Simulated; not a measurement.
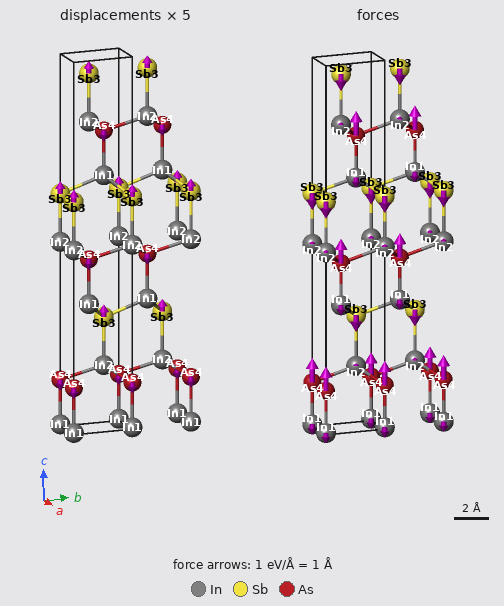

Left: a symmetric starting cell of In₂SbAs, with purple arrows for the displacements applied to it (without the part that the change of the cell carries along). Right: the displaced structure with the computed forces. Besides, the cell is strained by −0.9 % along c and +0.6 % across it (volume +0.1 %). The picture is a ball-and-stick view of the conventional cell (3 times the calculation's cell), repeated 1 × 2 × 1 with one cell outlined, seen slightly off an axis. Lengths and directions refer to the drawn axes.

Method: DFT PBEsol, scalar-relativistic, plane waves, PAW. Set-up: plane-wave cutoff 420 eV; k-point mesh 12 × 12 × 12; occupations gaussian; smearing width 0.1 eV; no spin polarisation.

Q: Describe the distortion and the response.

A: Atoms are displaced by up to 0.15 Å (root mean square over those that move 0.11 Å) relative to the cell: As4 0.13 Å along −c, In2 0.02 Å along −c, Sb3 0.15 Å along +c. No relaxation follows. The starting cell wasn't computed here and needn't be at equilibrium, so the pressure needn't be due to the change alone. Some distances before and after: As–In 2.672 → 2.518 Å, In–Sb 2.877 → 3.013 Å, As–In 2.744 → 2.791 Å, In–Sb 2.820 → 2.779 Å. The space group stays R3m (No. 160). The pressure is −1.4 GPa (not all of it need come from the change, since the unchanged cell can be under pressure at this level too). The principal stresses (compression positive) are −0.1 GPa along c and −2.1 GPa across it. The largest force is 1.5 eV/Å, on As4, along +c. The forces mostly point back along the displacements (cosine −0.92).

Cost: the PBEsol single point behind this (4 atoms in its input) took 46 s of wall time on one thread (processor not recorded). The program was a development build.
